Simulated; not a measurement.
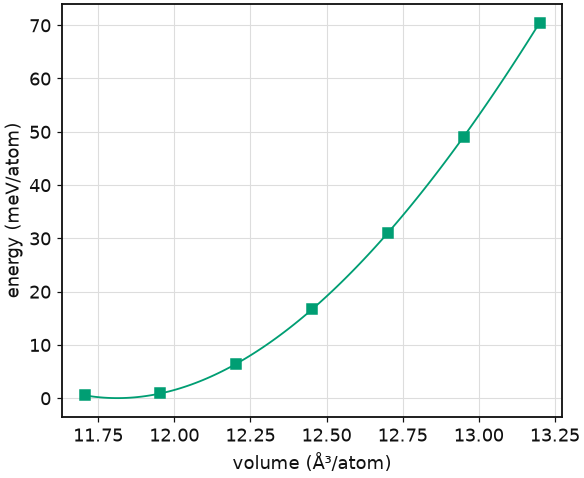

The picture above shows the energy against volume for AlNi, space group C2/m (No. 12).

The given structure:
```
Ni Al
1.0
     2.30068   -1.39468    0.00000
     2.30068    1.39468    0.00000
    -1.35645    0.00000    3.88084
Ni Al
1 1
Direct
  0.50000 0.50000 0.50000
  0.00000 0.00000 0.00000
```

How it was computed, with an electronic-structure code: plane-wave DFT, collinear spins; energies at scaled volumes of the given cell, shape and fractions fixed, counted from the fit's minimum, third-order Birch-Murnaghan fit. Level: LDA, collinear spin.

```
       setting        value
        k mesh      11×11×7
   occupations  Fermi–Dirac
smearing width      0.05 eV
    potentials   built-in PAW
   wave cutoff       420 eV
density cutoff      1680 eV
```

This calculation gives: equilibrium volume 11.81 Å³/atom and bulk modulus 170 GPa.

Now the level changes from LDA to PBEsol. Predict the effect.

The equilibrium volume rises from 11.81 to 12.20 Å³/atom (+3.3 %) and the bulk modulus falls from 170 to 158 GPa (−7.1 %).

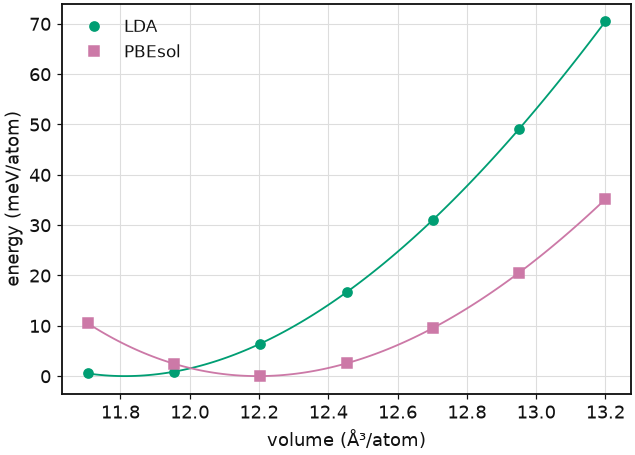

The two results together.

For both, limits of the calculation: shape and atomic fractions are frozen while scaling, which makes layered, chain and framework solids too stiff.

V0 and the bulk modulus come from third-order Birch–Murnaghan fits.

Wall-clock times with 2 atoms in the input: LDA single point (7 runs), 6.7 to 10 s each; PBEsol single point (7 runs), 7.9 to 10 s each; LDA equation of state, 55 s; PBEsol equation of state, 65 s. They ran on 2 threads of Intel Xeon at 2.7 GHz. The times give a sense of scale, and aren't a controlled comparison. The hosts were shared, so the times are rough. The program was a development build.
